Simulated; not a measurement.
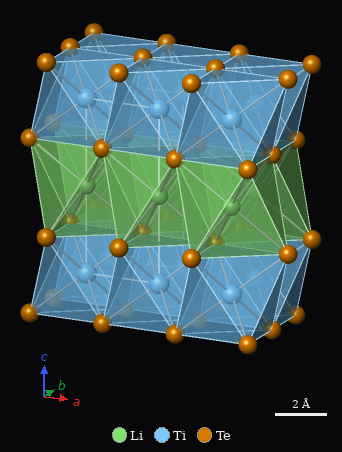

Starting structure of a crystal of LiTiTe2 (a generated structure, set up in P-3m1). Style: polyhedral. Shown: the cell of the calculation, repeated 2 × 1 × 1 with one cell outlined, slightly off an axis.

Method: DFT PBE, scalar-relativistic, plane waves, PAW.

The input:
```yaml
crystal:
  lattice:
    - [3.9442100374, 0.0, 0.0]
    - [-1.9721050187, 3.4157860903, 0.0]
    - [0.0, 0.0, 6.9460077145]
  atoms:
    - { symbol: Li, position: [0.0, 0.0, 0.5] }
    - { symbol: Ti, position: [0.0, 0.0, 0.0] }
    - { symbol: Te, position: [0.6666666667, 0.3333333333, 0.2401571459] }
    - { symbol: Te, position: [0.3333333333, 0.6666666667, 0.7598428541] }
basis:
  ecutwfc: 420
kpoints:
  mp_grid: { grid: [15, 15, 8] }
hamiltonian:
  xc: pbe
scf:
  occupations: { method: gaussian, width: 0.1 }
output:
  forces: true
  stress: true
  eigenvalues: true
relax:
  adjacent_minimum: "off"
  f_tol: 0.01
  max_steps: 80
  cell: { stress_tol: 0.05 }
```

Launched with:
```bash
dft run input.yaml --threads 1 --pin off --max-ram 2560MiB --backend cpu --events-out ev --progress --plain --runs-dir out
```

> Predict the outcome.

The largest moves relative to the cell, 0.005 Å, are those of Te3 and Te4. Te4 goes along +c. Li and Ti stay in place. The drawn cell changes as follows: a = b 3.944 → 3.930 Å (−0.4 %), c 6.946 → 6.982 Å (+0.5 %); the volume changes by −0.2 %. Among the contacts that change: Ti2–Te3 2.823 → 2.818 Å. The space group stays P-3m1 (No. 164). After 3 accepted moves (4 points after the start) the energy has fallen by 0.8 meV per cell of the calculation. The largest force component goes from 0.015 to 0.0084 eV/Å. The pressure goes from −0.19 to −0.01 GPa. The SCF was repeated once at an unchanged geometry on a basis and grid sized afresh for the cell, which shifted the energy by less than 0.05 meV per cell of the calculation at most. The run took 4.4 min on 1 thread of Arm Neoverse N1 (shared host), peak memory 0.67 GiB.

Step by step:

| step | E − E(0), meV/atom | largest force component, eV/Å | pressure, GPa | volume, Å³/atom | note |
| --- | --- | --- | --- | --- | --- |
| 0 | 0.00 | 0.0154 | -0.19 | 23.395 |  |
| 1 | -0.17 | 0.0183 | 0.19 | 23.248 |  |
| 2 | -0.20 | 0.0109 | -0.01 | 23.324 |  |
| 3 | -0.20 | 0.0084 | -0.01 | 23.347 |  |
| 4 | -0.19 | 0.0084 | -0.01 | 23.347 | same geometry, new basis |

Final geometry:

```
CELL_PARAMETERS angstrom
3.93006 0.00000 0.00000
-1.96503 3.40354 0.00000
0.00000 0.00000 6.98176
ATOMIC_POSITIONS crystal
Li 0.00000 0.00000 0.50000
Ti 0.00000 0.00000 0.00000
Te 0.66667 0.33333 0.23944
Te 0.33333 0.66667 0.76056
```
